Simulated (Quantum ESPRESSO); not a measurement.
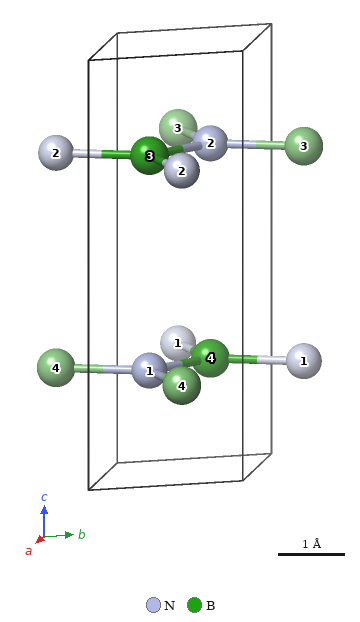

*The structure (ball-and-stick view of the cell of the calculation, seen slightly off an axis; neighbours outside the cell are drawn fainter; atoms are numbered from 1 in the order of the input). An atom can appear more than once, as a periodic image.*

Near neighbours in the periodic cell (some may lie outside the picture): N has 3 B at 1.44 Å; B has 3 N at 1.44 Å.

Band-structure run of BN (part 1 of 2)

BN (P6₃/mmc, 4 atoms in the cell), computed with Kohn-Sham DFT of a periodic cell, LDA, GBRV 1.5 LDA, no spin polarisation (Quantum ESPRESSO 7.5).

The structure derives from an entry of the Crystallography Open Database.

The program's output:
```
This program is part of the open-source Quantum ESPRESSO suite
     for quantum simulation of materials; please cite
         "P. Giannozzi et al., J. Phys.:Condens. Matter 21 395502 (2009);
         "P. Giannozzi et al., J. Phys.:Condens. Matter 29 465901 (2017);
         "P. Giannozzi et al., J. Chem. Phys. 152 154105 (2020);
          URL
     in publications or presentations arising from this work. More details at

     Message from routine setup:
     using ibrav=0 with symmetry is DISCOURAGED, use correct ibrav instead

     K-points division:     npool     =       2
     Subspace diagonalization in iterative solution of the eigenvalue problem:
     a serial algorithm will be used

     G-vector sticks info
     --------------------
     sticks:   dense  smooth     PW     G-vecs:    dense   smooth      PW
     Sum         559     283     85                27993     9887    1795

     Using Slab Decomposition

     bravais-lattice index     =            0
     lattice parameter (alat)  =       8.0000  a.u.
     unit-cell volume          =     242.0373 (a.u.)^3
     number of atoms/cell      =            4
     number of atomic types    =            2
     number of electrons       =        16.00
     number of Kohn-Sham states=           14
     kinetic-energy cutoff     =      45.0000  Ry
     charge density cutoff     =     360.0000  Ry
     scf convergence threshold =      8.0E-10
     mixing beta               =       0.5000
     number of iterations used =            8  plain     mixing
     Exchange-correlation=  SLA  PZ   NOGX NOGC
                           (   1   1   0   0   0   0   0)

     celldm(1)=   8.000000  celldm(2)=   0.000000  celldm(3)=   0.000000
     celldm(4)=   0.000000  celldm(5)=   0.000000  celldm(6)=   0.000000

     crystal axes: (cart. coord. in units of alat)
               a(1) = (   0.590124   0.000000   0.000000 )
               a(2) = (  -0.295062   0.511062   0.000000 )
               a(3) = (   0.000000   0.000000   1.567457 )

     reciprocal axes: (cart. coord. in units 2 pi/alat)
               b(1) = (  1.694560  0.978355 -0.000000 )
               b(2) = (  0.000000  1.956709  0.000000 )
               b(3) = (  0.000000 -0.000000  0.637976 )

     PseudoPot. # 1 for N  read from file:
     n_lda_v1.2.uspp.F.UPF
     Pseudo is Ultrasoft + core correction, Zval =  5.0
     Generated by new atomic code, or converted to UPF format
     Using radial grid of  729 points,  4 beta functions with:
                l(1) =   0
                l(2) =   0
                l(3) =   1
                l(4) =   1
     Q(r) pseudized with  8 coefficients,  rinner =    0.900   0.900   0.900

     PseudoPot. # 2 for B  read from file:
     b_lda_v1.4.uspp.F.UPF
     Pseudo is Ultrasoft + core correction, Zval =  3.0
     Generated by new atomic code, or converted to UPF format
     Using radial grid of  781 points,  4 beta functions with:
                l(1) =   0
                l(2) =   0
                l(3) =   1
                l(4) =   1
     Q(r) pseudized with  8 coefficients,  rinner =    1.100   1.100   1.100

     atomic species   valence    mass     pseudopotential
     N                 5.00    14.00700     N ( 1.00)
     B                 3.00    10.81000     B ( 1.00)

     24 Sym. Ops., with inversion, found (12 have fractional translation)

   Cartesian axes

     site n.     atom                  positions (alat units)
         1        N      tau(   1) = (   0.2950618   0.1703540   0.3918642  )
         2        N      tau(   2) = (  -0.0000000   0.3407081   1.1755927  )
         3        B      tau(   3) = (   0.2950618   0.1703540   1.1755927  )
         4        B      tau(   4) = (  -0.0000000   0.3407081   0.3918642  )

     number of k points=    57  Fermi-Dirac smearing, width (Ry)=  0.0037
                       cart. coord. in units 2pi/alat
        k(    1) = (   0.0000000   0.0000000   0.0000000), wk =   0.0034722
        k(    2) = (   0.0000000   0.0000000   0.1594940), wk =   0.0069444
        k(    3) = (   0.0000000   0.0000000  -0.3189880), wk =   0.0034722
        k(    4) = (   0.0000000   0.1630591   0.0000000), wk =   0.0208333
        k(    5) = (   0.0000000   0.1630591   0.1594940), wk =   0.0416667
        k(    6) = (   0.0000000   0.1630591  -0.3189880), wk =   0.0208333
        k(    7) = (   0.0000000   0.3261182   0.0000000), wk =   0.0208333
        k(    8) = (   0.0000000   0.3261182   0.1594940), wk =   0.0416667
        k(    9) = (   0.0000000   0.3261182  -0.3189880), wk =   0.0208333
        k(   10) = (   0.0000000   0.4891773   0.0000000), wk =   0.0208333
        k(   11) = (   0.0000000   0.4891773   0.1594940), wk =   0.0416667
        k(   12) = (   0.0000000   0.4891773  -0.3189880), wk =   0.0208333
        k(   13) = (   0.0000000   0.6522365   0.0000000), wk =   0.0208333
        k(   14) = (   0.0000000   0.6522365   0.1594940), wk =   0.0416667
        k(   15) = (   0.0000000   0.6522365  -0.3189880), wk =   0.0208333
        k(   16) = (   0.0000000   0.8152956   0.0000000), wk =   0.0208333
        k(   17) = (   0.0000000   0.8152956   0.1594940), wk =   0.0416667
        k(   18) = (   0.0000000   0.8152956  -0.3189880), wk =   0.0208333
        k(   19) = (   0.0000000  -0.9783547   0.0000000), wk =   0.0104167
        k(   20) = (   0.0000000  -0.9783547   0.1594940), wk =   0.0208333
        k(   21) = (   0.0000000  -0.9783547  -0.3189880), wk =   0.0104167
        k(   22) = (   0.1412133   0.2445887   0.0000000), wk =   0.0208333
        k(   23) = (   0.1412133   0.2445887   0.1594940), wk =   0.0416667
        k(   24) = (   0.1412133   0.2445887  -0.3189880), wk =   0.0208333
        k(   25) = (   0.1412133   0.4076478   0.0000000), wk =   0.0416667
        k(   26) = (   0.1412133   0.4076478   0.1594940), wk =   0.0833333
        k(   27) = (   0.1412133   0.4076478  -0.3189880), wk =   0.0416667
        k(   28) = (   0.1412133   0.5707069   0.0000000), wk =   0.0416667
        k(   29) = (   0.1412133   0.5707069   0.1594940), wk =   0.0833333
        k(   30) = (   0.1412133   0.5707069  -0.3189880), wk =   0.0416667
        k(   31) = (   0.1412133   0.7337660   0.0000000), wk =   0.0416667
        k(   32) = (   0.1412133   0.7337660   0.1594940), wk =   0.0833333
        k(   33) = (   0.1412133   0.7337660  -0.3189880), wk =   0.0416667
        k(   34) = (   0.1412133   0.8968251   0.0000000), wk =   0.0416667
        k(   35) = (   0.1412133   0.8968251   0.1594940), wk =   0.0833333
        k(   36) = (   0.1412133   0.8968251  -0.3189880), wk =   0.0416667
        k(   37) = (   0.2824267   0.4891773   0.0000000), wk =   0.0208333
        k(   38) = (   0.2824267   0.4891773   0.1594940), wk =   0.0416667
        k(   39) = (   0.2824267   0.4891773  -0.3189880), wk =   0.0208333
        k(   40) = (   0.2824267   0.6522365   0.0000000), wk =   0.0416667
        k(   41) = (   0.2824267   0.6522365   0.1594940), wk =   0.0833333
        k(   42) = (   0.2824267   0.6522365  -0.3189880), wk =   0.0416667
        k(   43) = (   0.2824267   0.8152956   0.0000000), wk =   0.0416667
        k(   44) = (   0.2824267   0.8152956   0.1594940), wk =   0.0833333
        k(   45) = (   0.2824267   0.8152956  -0.3189880), wk =   0.0416667
        k(   46) = (   0.2824267   0.9783547   0.0000000), wk =   0.0208333
        k(   47) = (   0.2824267   0.9783547   0.1594940), wk =   0.0416667
        k(   48) = (   0.2824267   0.9783547  -0.3189880), wk =   0.0208333
        k(   49) = (   0.4236400   0.7337660   0.0000000), wk =   0.0208333
        k(   50) = (   0.4236400   0.7337660   0.1594940), wk =   0.0416667
        k(   51) = (   0.4236400   0.7337660  -0.3189880), wk =   0.0208333
        k(   52) = (   0.4236400   0.8968251   0.0000000), wk =   0.0416667
        k(   53) = (   0.4236400   0.8968251   0.1594940), wk =   0.0833333
        k(   54) = (   0.4236400   0.8968251  -0.3189880), wk =   0.0416667
        k(   55) = (   0.5648533   0.9783547   0.0000000), wk =   0.0069444
        k(   56) = (   0.5648533   0.9783547   0.1594940), wk =   0.0138889
        k(   57) = (   0.5648533   0.9783547  -0.3189880), wk =   0.0069444

     Dense  grid:    27993 G-vectors     FFT dimensions: (  30,  30,  80)

     Smooth grid:     9887 G-vectors     FFT dimensions: (  24,  24,  54)

     Initial potential from superposition of free atoms

     starting charge      15.9995, renormalised to      16.0000
     Starting wfcs are   16 randomized atomic wfcs

     Self-consistent Calculation

     iteration #  1     ecut=    45.00 Ry     beta= 0.50
     Davidson diagonalization with overlap
     ethr =  1.00E-02,  avg # of iterations =  3.9

     total energy              =     -53.29457196 Ry
     estimated scf accuracy    <       0.79072425 Ry

     iteration #  2     ecut=    45.00 Ry     beta= 0.50
     Davidson diagonalization with overlap
     ethr =  4.94E-03,  avg # of iterations =  2.2

     total energy              =     -53.46029633 Ry
     estimated scf accuracy    <       0.07990616 Ry

     iteration #  3     ecut=    45.00 Ry     beta= 0.50
     Davidson diagonalization with overlap
     ethr =  4.99E-04,  avg # of iterations =  2.4

     total energy              =     -53.46686171 Ry
     estimated scf accuracy    <       0.00833252 Ry

     iteration #  4     ecut=    45.00 Ry     beta= 0.50
     Davidson diagonalization with overlap
     ethr =  5.21E-05,  avg # of iterations =  3.9

     total energy              =     -53.46790991 Ry
     estimated scf accuracy    <       0.00060582 Ry

     iteration #  5     ecut=    45.00 Ry     beta= 0.50
     Davidson diagonalization with overlap
     ethr =  3.79E-06,  avg # of iterations =  3.8

     total energy              =     -53.46803864 Ry
     estimated scf accuracy    <       0.00011507 Ry

     iteration #  6     ecut=    45.00 Ry     beta= 0.50
     Davidson diagonalization with overlap
     ethr =  7.19E-07,  avg # of iterations =  1.8

     total energy              =     -53.46805633 Ry
     estimated scf accuracy    <       0.00000014 Ry

     iteration #  7     ecut=    45.00 Ry     beta= 0.50
     Davidson diagonalization with overlap
     ethr =  9.03E-10,  avg # of iterations =  5.0

     total energy              =     -53.46805707 Ry
     estimated scf accuracy    <       0.00000036 Ry

     iteration #  8     ecut=    45.00 Ry     beta= 0.50
     Davidson diagonalization with overlap
     ethr =  9.03E-10,  avg # of iterations =  2.0

     total energy              =     -53.46805710 Ry
     estimated scf accuracy    <       0.00000002 Ry

     iteration #  9     ecut=    45.00 Ry     beta= 0.50
     Davidson diagonalization with overlap
     ethr =  1.38E-10,  avg # of iterations =  2.2

     End of self-consistent calculation

          k = 0.0000 0.0000 0.0000 (  1203 PWs)   bands (ev):

   -13.1254 -12.8091  -1.8662   0.3524   3.1729   3.1729   3.2103   3.2103
     9.4467  14.5663  16.0092  16.0092  16.1364  16.1365

          k = 0.0000 0.0000 0.1595 (  1197 PWs)   bands (ev):

   -13.0817 -12.8583  -1.5975  -0.0530   3.1783   3.1783   3.2048   3.2048
    10.1687  13.6956  16.0274  16.0274  16.1173  16.1173

          k = 0.0000 0.0000-0.3190 (  1226 PWs)   bands (ev):

   -12.9728 -12.9728  -0.8887  -0.8887   3.1915   3.1915   3.1915   3.1915
    11.8758  11.8758  16.0718  16.0718  16.0718  16.0718

          k = 0.0000 0.1631 0.0000 (  1207 PWs)   bands (ev):

   -12.9886 -12.6773  -1.6772   0.5218   2.6233   2.6563   2.9090   2.9508
     9.6902  14.4893  15.8658  16.0594  16.6060  16.7305

          k = 0.0000 0.1631 0.1595 (  1215 PWs)   bands (ev):

   -12.9455 -12.7256  -1.4110   0.1195   2.6297   2.6547   2.9151   2.9447
    10.3942  13.7443  15.9087  16.0418  16.6234  16.7113

          k = 0.0000 0.1631-0.3190 (  1210 PWs)   bands (ev):

   -12.8383 -12.8383  -0.7087  -0.7087   2.6440   2.6440   2.9299   2.9299
    12.0473  12.0473  15.9825  15.9825  16.6668  16.6669

          k = 0.0000 0.3261 0.0000 (  1217 PWs)   bands (ev):

   -12.5851 -12.2889  -1.1166   1.0197   1.2224   1.2632   2.2686   2.3188
    10.3366  14.1355  15.4930  15.5729  15.9752  18.2231

          k = 0.0000 0.3261 0.1595 (  1219 PWs)   bands (ev):

   -12.5440 -12.3347  -0.8596   0.6144   1.2345   1.2790   2.2759   2.3114
    10.9796  13.6861  15.5470  15.6495  16.0310  17.5609

          k = 0.0000 0.3261-0.3190 (  1216 PWs)   bands (ev):

   -12.4418 -12.4418  -0.1830  -0.1830   1.2607   1.2607   2.2936   2.2936
    12.4210  12.4210  15.6494  15.6494  16.4947  16.4947

          k = 0.0000 0.4892 0.0000 (  1241 PWs)   bands (ev):

   -11.9402 -11.6706  -0.5676  -0.5043  -0.2087   1.5286   1.5862   1.8088
    11.2825  13.1631  13.7353  15.1035  15.9023  19.6094

          k = 0.0000 0.4892 0.1595 (  1226 PWs)   bands (ev):

   -11.9026 -11.7121  -0.5778  -0.5213   0.0623   1.4604   1.5370   1.5777
    11.7243  13.0366  13.9838  15.0974  15.9079  17.7378

          k = 0.0000 0.4892-0.3190 (  1226 PWs)   bands (ev):

   -11.8094 -11.8094  -0.5570  -0.5570   0.7193   0.7193   1.5573   1.5573
    12.5135  12.5135  14.7844  14.7844  16.2277  16.2277

          k = 0.0000 0.6522 0.0000 (  1227 PWs)   bands (ev):

   -11.1183 -10.8915  -2.3602  -2.2752   0.8944   0.9571   0.9842   2.7934
    11.2638  12.1283  12.4415  14.7905  15.9152  19.3637

          k = 0.0000 0.6522 0.1595 (  1230 PWs)   bands (ev):

   -11.0864 -10.9261  -2.3517  -2.2910   0.9035   0.9478   1.2188   2.4879
    11.2153  11.8169  13.3028  14.7714  15.9779  18.0821

          k = 0.0000 0.6522-0.3190 (  1230 PWs)   bands (ev):

   -11.0076 -11.0076  -2.3250  -2.3250   0.9256   0.9256   1.8191   1.8191
    11.4220  11.4220  14.4444  14.4444  16.5481  16.5481

          k = 0.0000 0.8153 0.0000 (  1238 PWs)   bands (ev):

   -10.2878 -10.1337  -3.7979  -3.7124   0.4789   0.5444   2.2785   3.7136
     9.4091  10.7139  13.5591  14.5924  16.2097  19.1207

          k = 0.0000 0.8153 0.1595 (  1238 PWs)   bands (ev):

   -10.2657 -10.1567  -3.7887  -3.7282   0.4884   0.5347   2.4765   3.4916
     9.4933  10.4083  13.9636  14.5942  16.4482  18.3205

          k = 0.0000 0.8153-0.3190 (  1230 PWs)   bands (ev):

   -10.2117 -10.2117  -3.7617  -3.7617   0.5115   0.5115   2.9715   2.9715
     9.8532   9.8532  14.4718  14.4718  17.2638  17.2638

          k = 0.0000-0.9784 0.0000 (  1234 PWs)   bands (ev):

    -9.8683  -9.7964  -4.3880  -4.3244   0.3353   0.4017   3.0118   4.0651
     8.5945  10.0490  14.0378  14.5250  16.8191  18.0035

          k = 0.0000-0.9784 0.1595 (  1238 PWs)   bands (ev):

    -9.8576  -9.8067  -4.3823  -4.3373   0.3449   0.3919   3.1730   3.9260
     8.6859   9.7085  14.2338  14.5365  17.1947  17.9204

          k = 0.0000-0.9784-0.3190 (  1252 PWs)   bands (ev):

    -9.8319  -9.8319  -4.3635  -4.3635   0.3683   0.3683   3.5591   3.5591
     9.0819   9.0819  14.4844  14.4844  17.7371  17.7371

          k = 0.1412 0.2446 0.0000 (  1223 PWs)   bands (ev):

   -12.7183 -12.4170  -1.3023   0.8556   1.7224   1.7437   2.3919   2.4344
    10.1381  14.2780  15.9294  16.0168  16.0956  17.0788

          k = 0.1412 0.2446 0.1595 (  1218 PWs)   bands (ev):
```

Time and hardware: the LDA band structure behind this (4 atoms in its input) took 8.7 s (wall time) on 2 MPI ranks of AMD EPYC 9R45 (Zen 5). The host was shared with other jobs.
